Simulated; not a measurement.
## Geometry relaxation of Gd4Sc4Ge4N (part 1 of 6)

- system: Gd4Sc4Ge4N (slab, 13 atoms in the cell)
- method: DFT PBE, scalar-relativistic, plane waves, PAW, spin-polarised

The structure derives from a Materials Project entry. The input holds or restrains some coordinates. It belongs to a series of runs on one base structure; here: N put at a hollow Ge-Ge site. Figures and captions count atoms from 1; the log counts them from 0 in places.

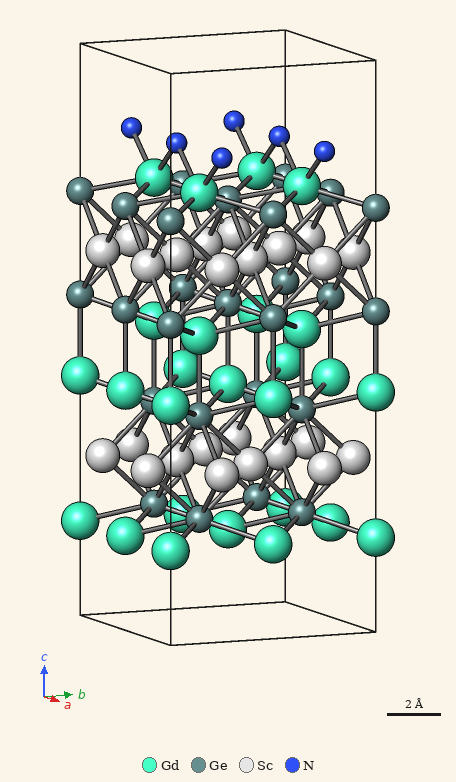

**Figure 1.** The starting structure (ball-and-stick view of the 2 × 2 repeat of the cell, with the vacuum cut short, seen slightly off an axis). An atom can appear more than once, as a periodic image.

## Key numbers

| quantity | value |
| --- | --- |
| outcome | converged under the restraints of the input |
| electrons treated | 177 |
| free energy | −63443.5625 eV |
| work function, top face | 2.27 eV |
| work function, bottom face | 2.69 eV |
| Fermi energy | 4.671 eV |
| gap on the k-point mesh | none (metallic) |
| net moment of the cell | 30.03 μB |
| integrated absolute moment | 30.67 μB |
| final volume | 588.74 Å³ |
| work function (upper face) | 2.27 eV |
| largest force (length of the vector) at the end, held atoms and coordinates included | 0.503 eV/Å |
| hardware | 8 threads of Arm Neoverse N1, 16 GiB of memory available, shared host |
| wall time | 59 min (CPU time 7.6 h) |
| peak memory | 6.9 GiB |

The electronic state found may not be the lowest one. Notes on the run: the exchange-correlation potential is rough where the density is thin.

## Input
```yaml
crystal:
  lattice:
    - [4.2596175177, 0.0, 0.0]
    - [0.0, 4.2596175177, 0.0]
    - [0.0, 0.0, 32.4475518399]
  atoms:
    - { symbol: Gd, position: [0.0, 0.0, 0.2619612118], spin: 7.74 }
    - { symbol: Ge, position: [0.5, 0.5, 0.2870676812] }
    - { symbol: Sc, position: [0.0, 0.5, 0.3479582901] }
    - { symbol: Sc, position: [0.5, 0.0, 0.3479582901] }
    - { symbol: Ge, position: [0.5, 0.5, 0.4088488988] }
    - { symbol: Gd, position: [0.0, 0.0, 0.4339553683], spin: 7.94 }
    - { symbol: Gd, position: [0.5, 0.5, 0.5038442503], spin: 7.93 }
    - { symbol: Ge, position: [0.0, 0.0, 0.5297097597] }
    - { symbol: Sc, position: [0.5, 0.0, 0.590667774] }
    - { symbol: Sc, position: [0.0, 0.5, 0.590667774] }
    - { symbol: Ge, position: [0.0, 0.0, 0.6523607884] }
    - { symbol: Gd, position: [0.5, 0.5, 0.6731734439], spin: 7.73 }
    - { symbol: "N", position: [0.0, 0.5, 0.723100169], spin: 3.0 }
basis:
  ecutwfc: 420
kpoints:
  mp_grid: { grid: [7, 7, 1] }
hamiltonian:
  xc: pbe
scf:
  occupations: { method: gaussian, width: 0.1 }
  lower_state_search: "off"
output:
  forces: true
  eigenvalues: true
  populations: true
  write_density: true
  write_potential: true
  elf: true
  volumetric_format: npy
magnetization:
  spin_polarized: true
relax:
  adjacent_minimum: "off"
  f_tol: 0.03
  max_steps: 70
  constraints: [{ sites: [0, 1, 2, 3, 4, 5] }]
efield:
  axis: 3
  dipole_correction: true
  ramp_width: 0.04
```

Launched with:
```bash
dft run input.yaml --threads 8 --pin off --max-ram 14336MiB --backend cpu --events-out ev --progress --plain --runs-dir out
```

## Log
```
Gd: projections on atomic orbitals take those of the free atom [Kr 4d10] 4f7 5s2 5p6 5d1 6s2, of charge +0.00 (hamiltonian.pseudopotentials.projection_atoms); the dataset's partial waves leave at most 2.5e-4 of an orbital's norm unspanned inside its sphere
Engine: dft, aarch64-unknown-linux-gnu
Pseudopotentials: kind: paw
Pseudopotential: Gd, paw, valence charge 18, recommended cutoff 420 eV (normal), Gd.paw
Pseudopotential: Ge, paw, valence charge 14, recommended cutoff 420 eV (normal), Ge.paw
Pseudopotential: Sc, paw, valence charge 11, recommended cutoff 420 eV (normal), Sc.paw
Pseudopotential: N, paw, valence charge 5, recommended cutoff 420 eV (normal), N.paw
Functional definition: PBE
  parameter kappa = 0.804
  parameter beta = 0.06672455060314922
  exchange = pbe_x(kappa = kappa, mu = beta*pi^2/3)
  correlation = pbe_c(beta = beta)
Crystal: 13 atoms, lattice volume = 588.739 Å³
Basis set: ecut = 420 eV, 11461 PW (Γ), exchange–correlation on 60×60×450 points (8 copies of the dense FFT grid, shifted against one another)
Bands: 127, of which v1, the nominal top of the filled ones, is band 89 counted from 1 (88 counted from 0)
Symmetry: 4 space group operations
k-points: 16 of 49
Non-local potential: Gd, projectors of the file, l = 0: 3, l = 1: 2, l = 2: 2, l = 3: 3
Non-local potential: Ge, projectors of the file, l = 0: 2, l = 1: 2, l = 2: 3, l = 3: 1
Non-local potential: Sc, projectors of the file, l = 0: 3, l = 1: 2, l = 2: 3, l = 3: 1
Non-local potential: N, projectors of the file, l = 0: 2, l = 1: 2, l = 2: 1
PAW form: soft (Blöchl's): semilocal exchange-correlation on the pseudo side does not see the compensation charge
PAW one-centre angular grid: Gd, 590 points (default); XC on 64 Gauss nodes
PAW one-centre angular grid: Ge, 590 points (default); XC on 64 Gauss nodes
PAW one-centre angular grid: Sc, 590 points (default); XC on 64 Gauss nodes
PAW one-centre angular grid: N, 110 points (default); XC on 64 Gauss nodes
Initial density: superposition of atomic densities (neutral atoms: chi_scale 0, normalization atom)
Starting moments: Σ|m| = 34.34 μB on 5 of 13 sites
Initial wavefunctions: pseudopotential atomic-orbital guess
Functional: x = pbe(κ = 0.804, μ = 0.2195149727645171), c = pbe(β = 0.06672455060314922)
```
